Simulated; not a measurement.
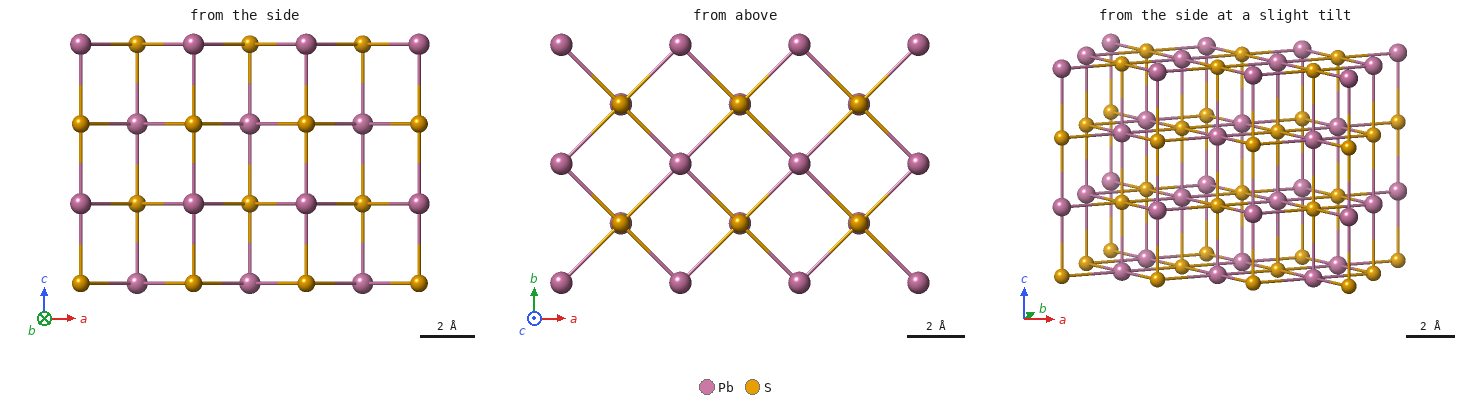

A ball-and-stick picture of a periodic slab, seen from the side, from above and from the side at a slight tilt. The surface normal points up in side views; the vacuum is left out. 3×2 cells are drawn in the plane, with atoms at the edges repeated.

The cell holds 4 Pb, 4 S.

Q: With which atoms do the two faces end?

A: The top face ends in Pb and S, the bottom face in Pb and S. The two faces are alike.

Q: Read the thickness off the scale bar.

A: About 9 Å from the lowest to the highest atom.

Q: How are the atomic planes stacked?

A: Four planes: PbS / PbS / PbS / PbS.

The structure comes from a structure as deposited in the Crystallography Open Database. The crystal was then opened or pressed together across a cut. The program was used for an electronic-structure calculation on it.

The PBE+D3(BJ) single point behind this (8 atoms in its input) needed 12 s of wall time on 2 threads of Intel Xeon at 2.8 GHz (Skylake/Cascade Lake), with a peak memory of 0.8 GiB. The host was shared, and the program was a development build.
